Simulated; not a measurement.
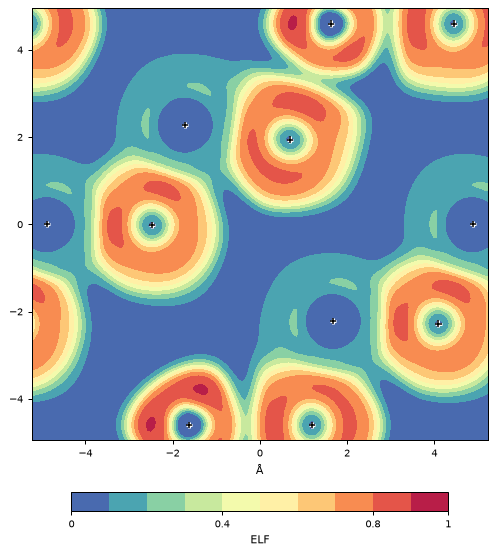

The ELF on a plane through atoms (crosses mark nuclei in the plane).

Theory: DFT PBEsol, scalar-relativistic, plane waves, PAW.

Candidates:
A. In$_{2}$O$_{3}$, a = 8.00 Å, b = 8.00 Å, c = 8.00 Å, α = 87.11°, β = 87.11°, γ = 87.11°. Space group R-3c; a cell that goes back to a database of computed crystals (as listed there, or changed since), not necessarily the ambient phase.
B. LaZn$_{15}$Se$_{16}$ (cell with a defect), a = 9.76 Å, b = 9.76 Å, c = 9.76 Å, α = 109.47°, β = 109.47°, γ = 109.47°. Spin-polarised.
C. SrTiO$_{3}$, a = 3.89 Å, b = 3.89 Å, c = 3.89 Å, α = 90.00°, β = 90.00°, γ = 90.00°. Space group Pm-3m; a cell that goes back to a database of computed crystals (as listed there, or changed since), not necessarily the ambient phase; computed without spin polarisation.

### Which system is this?

Candidate B: LaZn$_{15}$Se$_{16}$ on the (101̄) plane of the calculation cell, which holds La, Zn and Se. Zn–Se (2.41 Å): the ELF is about 0.60 at the midpoint. La–Se (2.82 Å): the ELF is about 0.35 at the midpoint; a largely ionic contact.

Wall times: PBEsol cell relaxation (5 atoms), 3.1 s on 8 threads of Arm Neoverse V2; PBEsol single point (40 atoms), 3.1 s on 8 threads of Arm Neoverse V2; PBEsol relaxation (32 atoms), 3.3 min on 8 threads of Arm Neoverse V1. This isn't a like-for-like benchmark. The hosts were shared, so the times are rough. The program was a development build.
